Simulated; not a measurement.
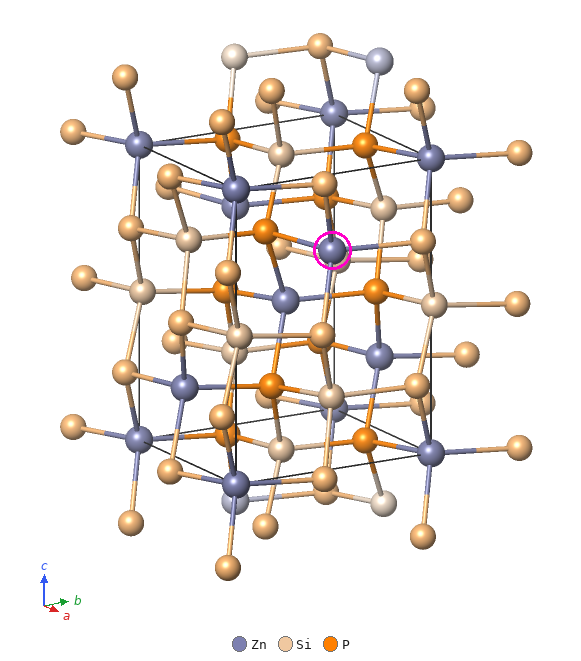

Structure drawing (ball-and-stick), viewed slightly off an axis. One unit cell is outlined, and atoms on its boundary appear in each equivalent place. The first bonded neighbours in the surrounding cells are also shown, in fainter colours.

Edges and angles: a = 6.465 Å, b = 6.465 Å, c = 7.599 Å, α = 90.00°, β = 90.00°, γ = 108.00°.

The composition is ZnSiP2.

**How many neighbours does Si have, and of what kind?**

Four P in a distorted tetrahedral arrangement at about 2.2 to 2.4 Å.

**What sits at the ringed site, and what is around it?**

It is a zinc atom, bonded to four P in a distorted tetrahedral arrangement at about 2.3 to 2.4 Å.

**What extended units do the bonds make?**

The bonds build a three-dimensional framework.

**What is the undistorted parent?**

It is a distorted form of a body-centred tetragonal structure, space group I-42d (No. 122) within 0.45 Å: chalcopyrite.

The model was built from a structure listed in the Materials Project. The cell is a frame of a molecular-dynamics run on it. An electronic-structure calculation with the program was run on it.

At this level of theory the cell isn't at rest (force components up to 1.4 eV/Å), so its distances can differ from those at equilibrium, the more so the softer the solid.
